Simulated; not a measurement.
```xyz
4
Lattice="3.1800 0.0000 0.0000 -1.5900 2.7540 0.0000 0.0000 0.0000 5.1660" Properties=species:S:1:pos:R:3 pbc="T T T"
Ga    0.0000    1.8360    0.0000
Ga    1.5900    0.9180    2.5830
N     0.0000    1.8360    1.9373
N     1.5900    0.9180    4.5203
```

Space group P6_3mc.

The calculation used DFT r2SCAN, scalar-relativistic, plane waves, PAW.

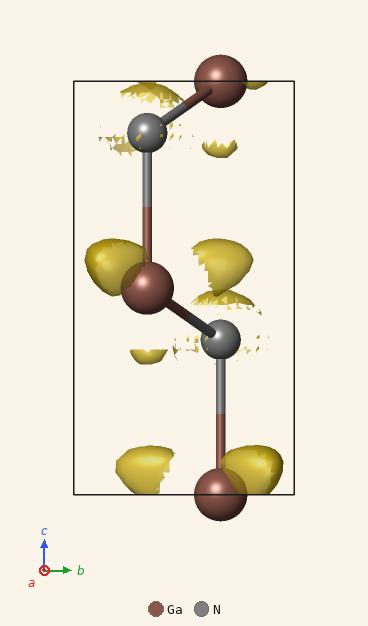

GaN. Where the extra electron sits when 0.2 electron is added to the 4-atom cell of the calculation (uniform compensating background, atoms fixed); the change of density for each carrier, counted positive where the carrier is: yellow surfaces at +0.04, none at −0.04 1/Å³, in the conventional cell seen along the a axis (the regions close to the nuclei are left out). Cores are masked to 0.8 Å (Ga) and 0.6 Å (N).

The plotted fields are those of the smooth pseudo-waves, so they aren't physical inside the PAW spheres.

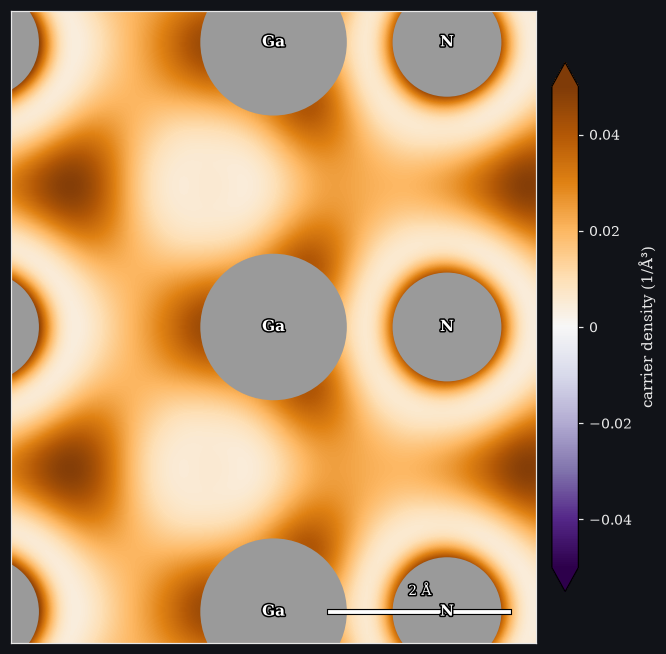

The same field as a map on the (11̄0) plane of the conventional cell, with grey discs over the atomic cores.

Describe the change of density.

Answer. Summed over atomic cells sized by the Bader volumes, the added electron divides as N about 60 % and Ga about 40 %; these cells fill 40 % (Ga) and 60 % (N) of the volume, so no element is strongly preferred.
- Over the whole cell, outside the cores, it is densest at the edge of the masked core of Ga.
- The counter-flow of charge adds up to under 0.1 e for each carrier.
- These are shares of the net change, screening included; the states that take the carrier can be more concentrated.

Run times: 35 s (electron) and 35 s (base cell), on 2 threads of Intel(R) Xeon(R) Platinum 8259CL CPU @ 2.50GHz (Skylake/Cascade Lake) (shared host).
